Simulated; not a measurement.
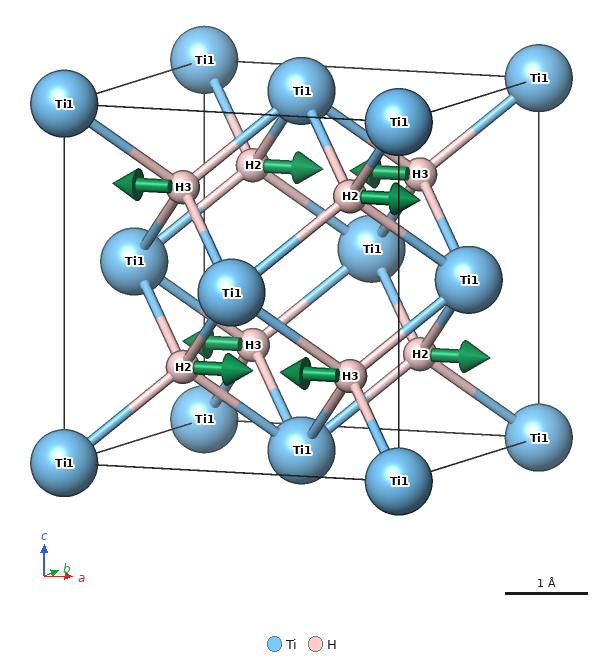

One vibrational mode of solid TiH2 at the zone centre. Displacements are drawn as green arrows; their common scale and sign are arbitrary. The picture is a ball-and-stick view of the conventional cell (4 times the calculation's cell), seen slightly off an axis. Lengths and directions refer to the drawn axes.

The calculation used an electronic-structure code, DFT PBE, scalar-relativistic, plane waves, PAW. Settings: plane-wave cutoff 420 eV; k-point mesh 20 × 20 × 20; occupations fermi dirac; smearing width 0.15 eV; no spin polarisation.

The frequencies depend somewhat on the k-mesh and the smearing.

What mode is this, and where does it lie in the spectrum?

This is the T₂g mode (triply degenerate; one member of the set is drawn) at 38.6 THz, the highest optical level, Raman-active by symmetry. The Ti atoms stay at rest; atoms of one kind move against one another, with no net shift of their sublattice.

Cost: the PBE phonon run behind this took 2.1 min of wall time on one thread of Arm Neoverse V2, with a peak memory of 1.2 GiB. The host was shared, so the time is rough. The program was a development build.
